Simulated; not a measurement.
System: SnO, space group P4/nmm (No. 129).

The given structure:
```yaml
crystal:
  lattice:
    - [3.83710, 0.00000, 0.00000]
    - [0.00000, 3.83710, 0.00000]
    - [0.00000, 0.00000, 4.76213]
  atoms:
    - { symbol: Sn, position: [0.00000, 0.50000, 0.24324] }
    - { symbol: Sn, position: [0.50000, 0.00000, 0.75676] }
    - { symbol: O, position: [0.00000, 0.00000, 0.00000] }
    - { symbol: O, position: [0.50000, 0.50000, 0.00000] }
```

Method: all atoms of one element of a crystal moved along a line, all else fixed, by plane-wave density functional theory with PAW datasets, free energies less that of the undisturbed cell; scalar-relativistic. Level: PBE with D3(BJ), no spin polarisation.

- wave cutoff: 420 eV
- k mesh: 12×12×10
- occupations: Gaussian
- smearing width: 0.15 eV
- k shift: (0, 0, 0) (mesh steps)
- start: relaxed
- moved element: Sn
- direction: (0.5774, 0.5774, 0.5774) (Cartesian unit vector)

The points at displacement −0.225, −0.075, 0.15 and 0.3 follow from computed ones by symmetry.

Predict the energy change and force along the direction (sum over moved atoms) against displacement. The displacement takes the values −0.3000, −0.2250, −0.1500, −0.0750, 0.0000, 0.0750, 0.1125, 0.1500, 0.1875, 0.2250, 0.2625, 0.3000 Å.

The energy rises on both sides of the starting structure, which is therefore a minimum along this path. The energy change is 0.4417 eV/cell at displacement −0.3000 Å and 0.4417 eV/cell at 0.3000 Å; the lowest computed point is at displacement 0.0000 Å (0.0000 eV/cell), and no other minimum shows. The force along the direction (sum over moved atoms) falls from 3.21 eV/Å at displacement −0.3000 Å to −3.21 eV/Å at 0.3000 Å, and changes sign near 0.000 Å. The harmonic force constant k (E = k x²/2 near the start) is 8.91 eV/Å².

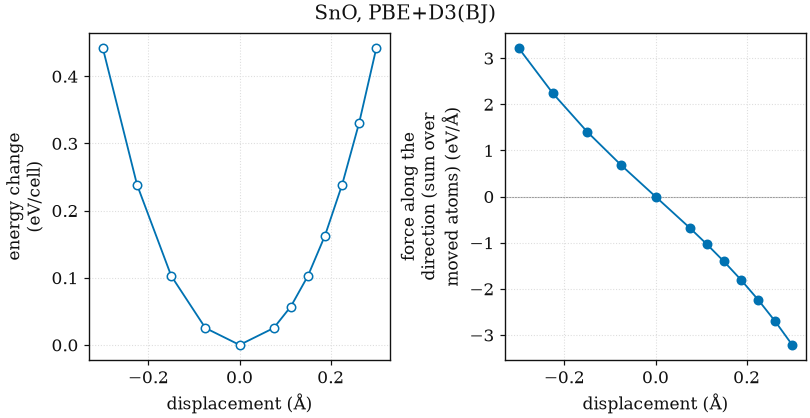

Timing: 8 of the runs behind this (PBE+D3(BJ) single point; inputs of 4 atoms) needed 10 to 73 s of wall time each (median 27 s), on 1 to 2 threads of various Arm Neoverse and Intel Xeon processors. Launch command of the longest: `dft run input.yaml --threads 1 --pin off --max-ram 2560MiB --backend cpu --events-out ev --progress --plain --runs-dir out`. The hosts were shared, and the program was a development build.
